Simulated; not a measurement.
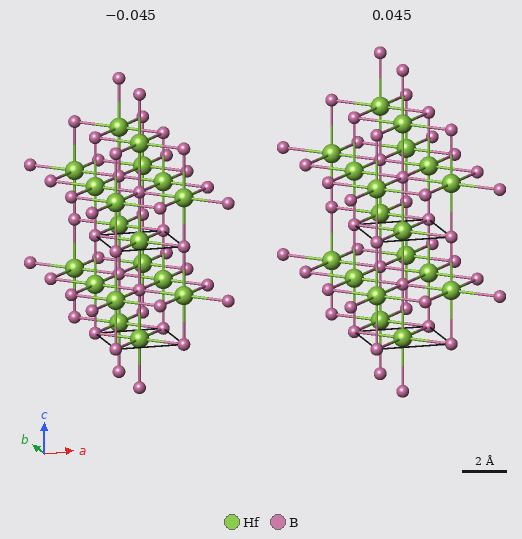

Solid HfB (set up in Fm-3m), under equal strain along all axes (cell held, atoms fixed by symmetry), with energies (extrapolated to zero smearing) counted from the relaxed crystal, which is the row at zero; the cubic crystal is set up in a tetragonal cell with a = a(cubic)/√2 and c = a(cubic). The picture shows the first and the last member. The picture is a ball-and-stick view of the cell of the calculation, repeated 1 × 2 × 2 with one cell outlined, seen slightly off an axis.

Computed with an electronic-structure code: DFT PBE, scalar-relativistic, plane waves, PAW. (plane-wave cutoff 420 eV; k-point mesh 12 × 12 × 10; occupations gaussian; smearing width 0.1 eV; no spin polarisation)

```csv
strain,energy (meV/atom),a (Å),c (Å)
−0.045,155.17,3.264,4.616
−0.03,?,?,?
−0.015,15.82,3.367,4.761
0.0,0.00,3.418,4.834
0.015,14.51,3.469,4.906
0.03,55.68,3.521,4.979
0.045,120.23,3.572,5.051
```

> Estimate the missing row from the others, and compare with the calculation.

A parabola through three neighbouring rows (−0.045, −0.015, 0.0) gives, with Lagrange weights, (0.3333)(155.17) + (1.0000)(15.82) + (−0.3333)(0.00) = 67.54 meV/atom. The calculation gives 66.05 meV/atom (a = 3.315 Å, c = 4.689 Å). The estimate is 1.49 meV/atom too high. From the first member to the last: Hf–Hf 3.264 → 3.572 Å, B–Hf 2.308 → 2.526 Å.

The whole series:

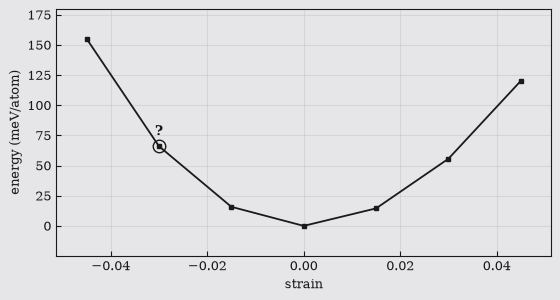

Time and hardware: 7 of the runs behind this (PBE single point; inputs of 4 atoms) took 18 to 35 s of wall time each (median 30 s), on one thread (processor not recorded). The program was a development build.
